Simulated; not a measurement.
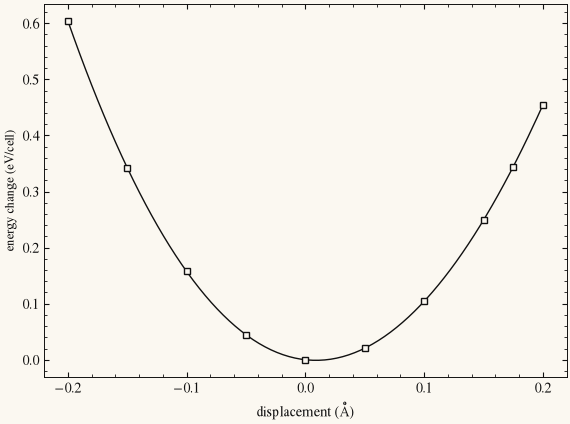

The figure shows the energy change against displacement for GaN, space group P6_3mc (No. 186).

Cell as given: a = 3.180 Å, b = 3.180 Å, c = 5.166 Å, α = 90.00°, β = 90.00°, γ = 120.00°; 4 atoms.

Computed with an electronic-structure code: all atoms of one element of a crystal moved along a line, all else fixed, by plane-wave density functional theory with PAW datasets, free energies less that of the undisturbed cell; scalar-relativistic. Level: r2SCAN, no spin polarisation.

| setting | value |
| --- | --- |
| wave cutoff | 500 eV |
| k mesh | 12×12×6 |
| occupations | Gaussian |
| smearing width | 0.05 eV |
| k shift | (0, 0, 0) (mesh steps) |
| start | as given |
| moved element | Ga |
| direction | (−0.5017, −0.2897, −0.8151) (Cartesian unit vector) |

Tabulate the plotted points.

```json
{"displacement (Å)": "-0.200", "energy change (eV/cell)": "0.6044"}
{"displacement (Å)": "-0.150", "energy change (eV/cell)": "0.3425"}
{"displacement (Å)": "-0.100", "energy change (eV/cell)": "0.1575"}
{"displacement (Å)": "-0.050", "energy change (eV/cell)": "0.0446"}
{"displacement (Å)": "0.000", "energy change (eV/cell)": "0.0000"}
{"displacement (Å)": "0.050", "energy change (eV/cell)": "0.0206"}
{"displacement (Å)": "0.100", "energy change (eV/cell)": "0.1042"}
{"displacement (Å)": "0.150", "energy change (eV/cell)": "0.2491"}
{"displacement (Å)": "0.175", "energy change (eV/cell)": "0.3443"}
{"displacement (Å)": "0.200", "energy change (eV/cell)": "0.4545"}
```

Caveats: reference crystal is not relaxed.

Run times: 10 of the runs behind this (r2SCAN single point; inputs of 4 atoms) took 5.3 to 65 s of wall time each (median 48 s), on 1 to 2 threads of Arm Neoverse V2 or Intel Xeon 6975P-C (Granite Rapids). Launch command of the longest: `dft run input.yaml --threads 1 --pin off --max-ram 2560MiB --backend cpu --events-out ev --progress --plain --runs-dir out`. The hosts were shared, so the times are rough. The program was a development build.
